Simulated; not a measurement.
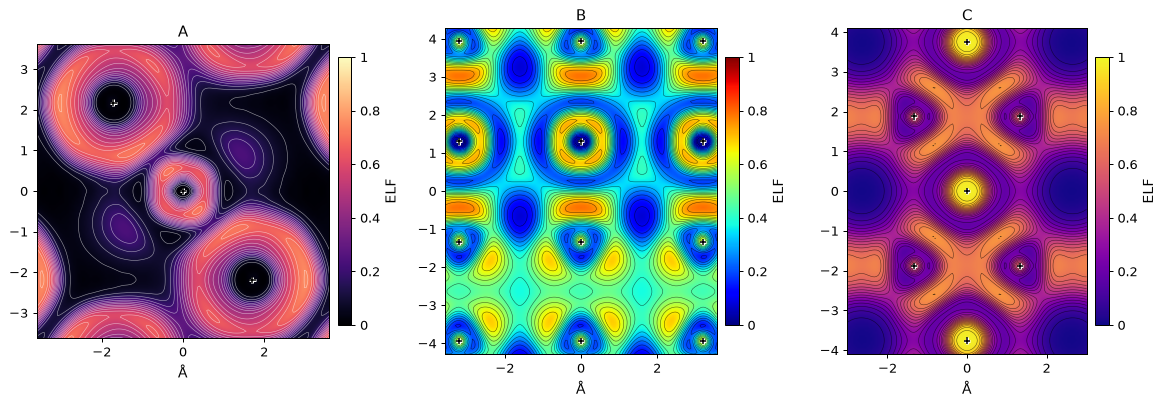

The electron localisation function of 3 systems, each on a plane through atoms (crosses mark nuclei in the plane).

Computed with DFT, r2SCAN, plane-wave PAW, default files, scalar-relativistic.

System 1: TiTe2, the (110) plane of the conventional cell. Space group P-3m1; computed without spin polarisation.

System 2: Si2W, the (100) plane of the conventional cell. Space group I4/mmm; computed pressure about −3 GPa in this cell.

System 3: CoSi2, the (101) plane of the conventional cell. Space group Fm-3m; a cell that goes back to a database of computed crystals (as listed there, or changed since), not necessarily the ambient phase; the program warned that a starting moment wasn't kept; spin-polarised, but the moments vanished.

```xyz
12
Lattice="5.3128 0.0000 0.0000 0.0000 5.3128 0.0000 0.0000 0.0000 5.3128" Properties=species:S:1:pos:R:3 pbc="T T T"
Co    0.0000    0.0000    0.0000
Co    2.6564    2.6564    0.0000
Co    2.6564    0.0000    2.6564
Co    0.0000    2.6564    2.6564
Si    3.9846    1.3282    1.3282
Si    1.3282    3.9846    1.3282
Si    1.3282    1.3282    3.9846
Si    3.9846    3.9846    3.9846
Si    1.3282    1.3282    1.3282
Si    3.9846    3.9846    1.3282
Si    3.9846    1.3282    3.9846
Si    1.3282    3.9846    3.9846
```

### Which map belongs to which system?

Panel A is system 1, TiTe2: the plane holds Ti and Te. Ti–Te (2.77 Å): the ELF peaks at about 0.70 in the valence shell of Te, 1.3 Å from its nucleus, and is about 0.65 at the midpoint. Panel B is system 2, Si2W: the plane holds Si and W. Si–W (2.64 Å): the ELF peaks at about 0.80 in the valence shell of Si, 0.9 Å from its nucleus, and is about 0.45 at the midpoint. Panel C is system 3, CoSi2: the plane holds Co and Si. Co–Si (2.30 Å): the ELF peaks at about 0.75 between the atoms.

Run times: 3 timed runs behind this (inputs of 3 atoms) took 21 to 31 s of wall time each, on one thread of Arm Neoverse V1 or Arm Neoverse V2. Launch command: `dft run input.yaml --threads 1 --pin off --max-ram 3072MiB --backend cpu --events-out ev --progress --plain --runs-dir out`. The hosts were shared, so the times are rough. The program was a development build.
